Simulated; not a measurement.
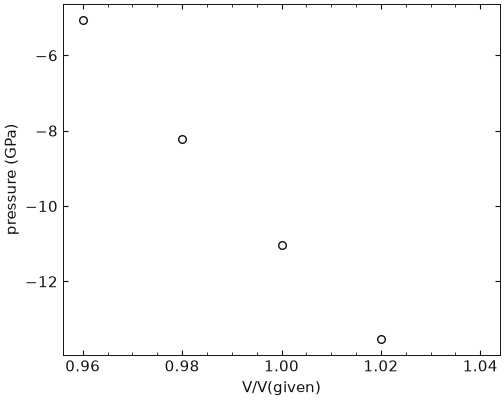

The picture above shows the pressure against V/V(given) for TiPd, space group Pm-3m (No. 221).

Cell as given: a = 3.176 Å, b = 3.176 Å, c = 3.176 Å, α = 90.00°, β = 90.00°, γ = 90.00°; 2 atoms.

Method: periodic Kohn-Sham DFT of a crystal at fixed atoms, scaled to the stated factor times the given cell; pressure positive in compression. Level: LDA.

- method: frozen-core PAW
- relativity: scalar
- k mesh: 13×13×13
- occupations: Fermi–Dirac
- smearing width: 0.05 eV
- wave cutoff: 420 eV
- PAW set: soft_2

V(given) is 16.02 Å³/atom.

The point at V/V(given) 1.04 is left out of the plot. What does the calculation give there?

| V/V(given) | pressure (GPa) |
| --- | --- |
| 1.04 | −15.7 |

Keep in mind: PAW files made with PBE; the volumes run don't bracket the minimum of the energy, so any equilibrium value is extrapolated.

Cost: 5 timed runs behind this (inputs of 2 atoms) took 3.8 to 15 s of wall time each (median 3.9 s), on one thread of Arm Neoverse V1. The hosts were shared, and the program was a development build.
